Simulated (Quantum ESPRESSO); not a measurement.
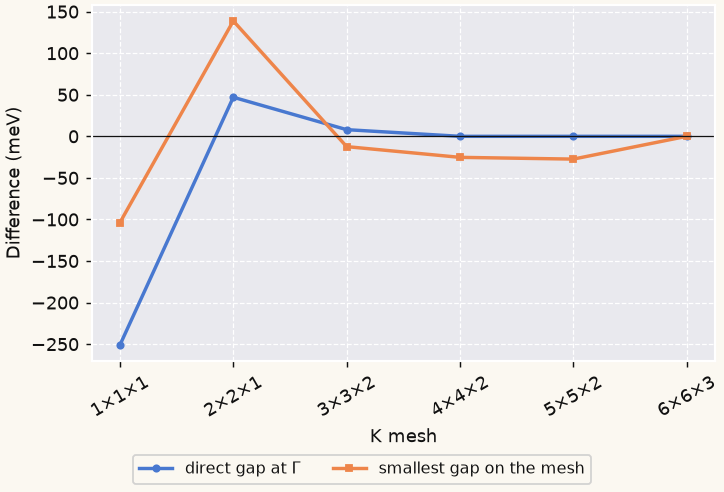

Gaps of TiO₂, space group C2/m (No. 12), 12 atoms in the primitive cell (a = 6.44 Å, b = 6.44 Å, c = 6.62 Å, α = 106.18°, β = 106.18°, γ = 34.04°) as the k mesh is raised, all else fixed. The plot shows differences from the last run. Method: PBE, JTH 2.0 PBE, no spin polarisation, no spin-orbit coupling, 490 eV cutoff, Methfessel-Paxton smearing of 0.1 eV (Quantum ESPRESSO 7.5).

How well are these gaps converged with the k mesh?

The direct gap at Γ starts −251 meV from the last run and stays within 10 meV of it from 3×3×2 on. The smallest gap on the mesh also hangs on how near the points fall to the band edges: over the last three meshes it lies between 2.736 and 2.763 eV, so it isn't settled to 10 meV.

| k mesh | direct gap at Γ (eV) | smallest gap on the mesh (eV) |
| --- | --- | --- |
| 1×1×1 | 2.659 | 2.659 |
| 2×2×1 | 2.957 | 2.902 |
| 3×3×2 | 2.918 | 2.751 |
| 4×4×2 | 2.910 | 2.738 |
| 5×5×2 | 2.910 | 2.736 |
| 6×6×3 | 2.910 | 2.763 |

LDA, GGA and most meta-GGA functionals understate gaps. The usual form of TiO2 is rutile or anatase.

Timing: 6 timed runs behind this (PBE single point; inputs of 12 atoms) needed 47 s to 6.7 min of wall time each (median 2.4 min), on one thread of Arm Neoverse V1. Launch command: `OMP_NUM_THREADS=1 pw.x -in pw.in > pw.out`. The hosts were shared with other jobs, which can slow a run.
